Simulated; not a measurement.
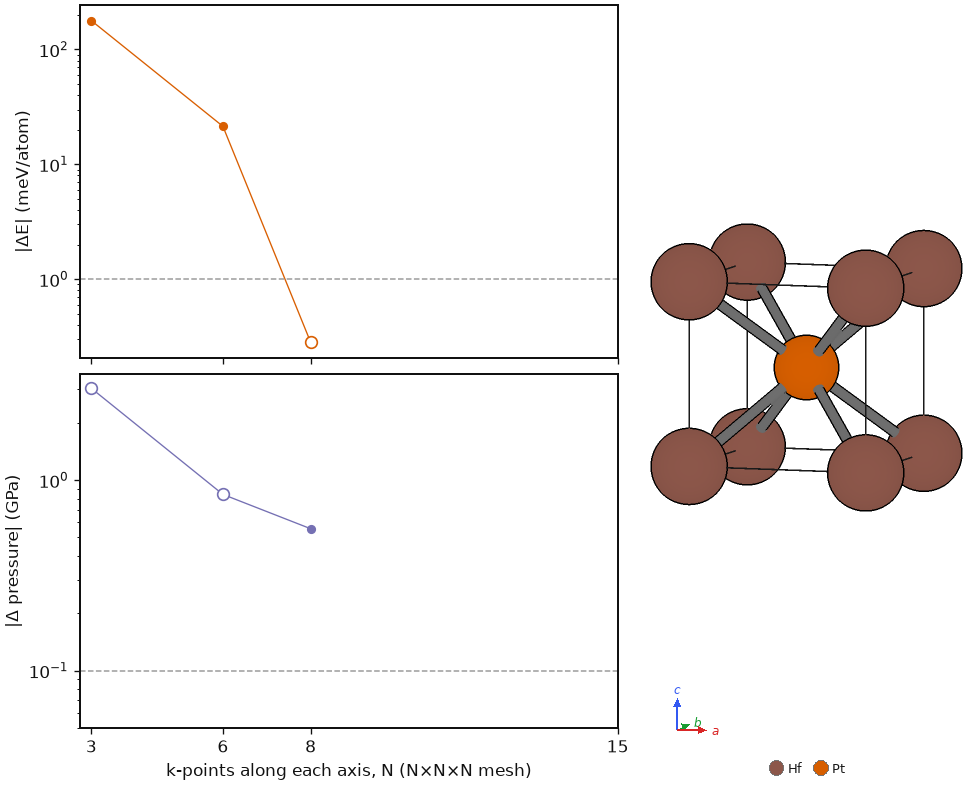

Beside the plot: the structure.

Scan of the k-point mesh.
The run: HfPt (Pm-3m, 2 atoms in the cell), by DFT, PBE, PAW with the program's default frozen-core files, scalar-relativistic; cutoff 420 eV, Fermi–Dirac smearing of 0.03 eV.
ΔE is the free energy less its value at the densest setting, 15×15×15.
Dashed lines or grey bands mark the tolerance: 1 meV/atom and 0.1 GPa.
On logarithmic panels, open markers lie below the reference value and filled ones above.

> From which setting is the free energy converged to 1 meV/atom?

The free energy is within 1 meV/atom of the densest setting's value from 8×8×8 on. That rests on a single mesh and may be a chance crossing. It is off by 180 meV/atom at 3×3×3 and 21 meV/atom at 6×6×6.

> And the pressure, to 0.1 GPa?

The pressure at the last setting but one, 8×8×8, is still more than 0.1 GPa from the densest setting's value, so the scan doesn't show it converged. It is off by 3 GPa at 3×3×3, 0.84 GPa at 6×6×6 and 0.56 GPa at 8×8×8.

Cost: 4 timed runs behind this (inputs of 2 atoms) took 4.2 to 8 s of wall time each, on one thread (processor not recorded). The program was a development build.
